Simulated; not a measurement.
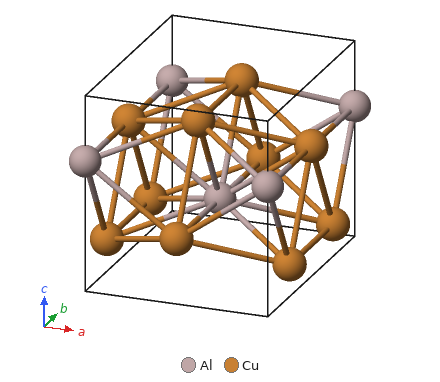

AlCu3, space group Pmmn:1 (No. 59), a = 4.236 Å, b = 5.209 Å, c = 4.532 Å, α = 90.00°, β = 90.00°, γ = 90.00°

```json
{"site": "Al", "Wyckoff": "2a", "x": "0.0000", "y": "0.0000", "z": "0.6656"}
{"site": "Cu1", "Wyckoff": "2b", "x": "0.0000", "y": "0.5000", "z": "0.6670"}
{"site": "Cu2", "Wyckoff": "4e", "x": "0.0000", "y": "0.2509", "z": "0.1649"}
```

Origin: the end point of a relaxation with the program, DFT PBE, scalar-relativistic, plane waves, PAW.

> How is the cell volume shared among the sites in a plain Voronoi partition?

```csv
site,faces above 1 % of the sphere,volume (Å³),solid angle by neighbour (%)
Al,12,12.51,Cu 100 Al 0
Cu1,12,12.50,Cu 66 Al 34
Cu2,12,12.49,Cu 67 Al 33
```

Weighted by multiplicity the volumes add up to the cell volume, 100.0 Å³.

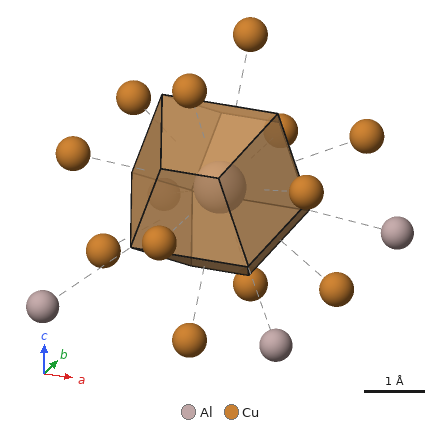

The computed Voronoi cell of Al, with the neighbours that bound it.

Cost: the PBE cell relaxation behind this (8 atoms in its input) took 7.5 min of wall time on one thread (processor not recorded). The program was a development build.
